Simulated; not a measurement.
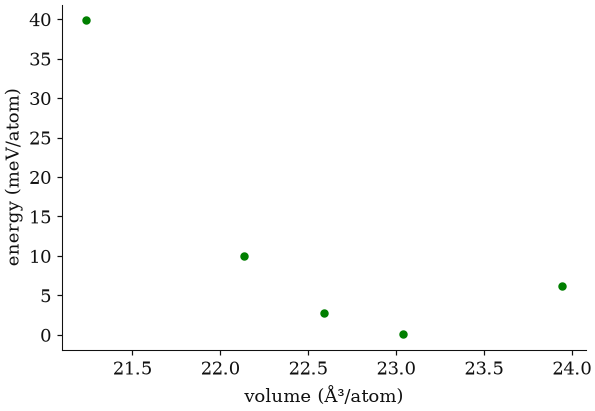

The figure shows the energy against volume for GaAs, space group F-43m (No. 216).

The given structure:
```cif
data_structure
_symmetry_space_group_name_H-M 'P 1'
_symmetry_Int_Tables_number 1
_cell_length_a 3.9978
_cell_length_b 3.9978
_cell_length_c 3.9978
_cell_angle_alpha 60.000
_cell_angle_beta 60.000
_cell_angle_gamma 60.000
_cell_volume 45.18
loop_
_atom_site_label
_atom_site_type_symbol
_atom_site_fract_x
_atom_site_fract_y
_atom_site_fract_z
_atom_site_occupancy
As1 As 0.75000 0.75000 0.75000 1
Ga1 Ga 0.00000 0.00000 0.00000 1
```

How it was computed, with an electronic-structure code: plane-wave DFT, no spin polarisation; energies at scaled volumes of the given cell, shape and fractions fixed, counted from the fit's minimum, third-order Birch-Murnaghan fit. Level: HSE03.

- k mesh: 4×4×4
- occupations: Fermi–Dirac
- smearing width: 0.05 eV
- potentials: built-in PAW
- wave cutoff: 420 eV
- density cutoff: 1680 eV

The points at volume 21.69 Å³/atom and 23.49 Å³/atom are left out of the plot. What values does the calculation give there?

| volume (Å³/atom) | energy (meV/atom) |
| --- | --- |
| 21.69 | 22.15 |
| 23.49 | 1.31 |

Note: coarse k mesh.

Time and hardware: the HSE03 equation of state behind this (2 atoms in its input) needed 63 s on 2 threads of Arm Neoverse V2. The host was shared, so the time is rough. The program was a development build.
